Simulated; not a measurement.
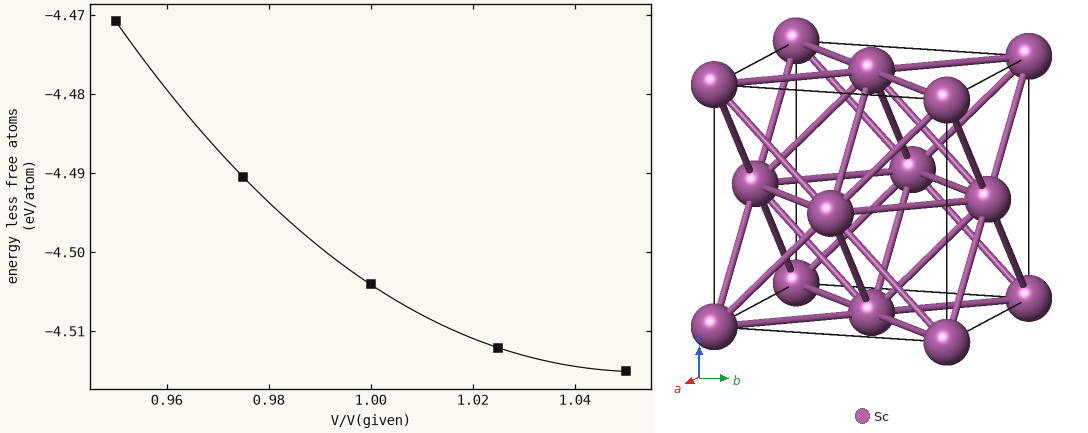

The figure shows the energy less free atoms against V/V(given) for Sc, space group Fm-3m (No. 225). The conventional cell is drawn beside the plot.

Starting cell:
```
Sc
1.0
     0.00000    2.27050    2.27050
     2.27050    0.00000    2.27050
     2.27050    2.27050    0.00000
Sc
1
Cartesian
  0.0000 0.0000 0.0000
```

Method: periodic Kohn-Sham DFT of a crystal at fixed atoms, scaled to the stated factor times the given cell; pressure positive in compression, energy less spherical unpolarised free atoms. Level: PBE.

method all-electron LAPW; relativity scalar; k mesh 12×12×12; occupations Fermi–Dirac; smearing width 0.03 eV; basis error target 0.25 (meV/atom); nucleus Gaussian.

V(given) is 23.41 Å³/atom.

From this curve and the settings, what does the calculation give for the pressure at the same points?

The pressure falls from 6.267 GPa at V/V(given) 0.950 to 0.160 GPa at 1.050.

```csv
V/V(given),pressure (GPa)
0.950,6.267
0.975,4.534
1.000,2.945
1.025,1.489
1.050,0.160
```

Limits of the calculation: the volumes run don't bracket the minimum of the energy, so any equilibrium value is extrapolated.

Run times: 5 timed runs behind this took 3.7 to 7.6 s of wall time each (median 3.9 s), on one thread (processor not recorded). Launch command: `dft run input.yaml --threads 1 --pin off --max-ram 2048MiB --backend cpu --events-out ev --progress --plain --runs-dir out`. The program was a development build.
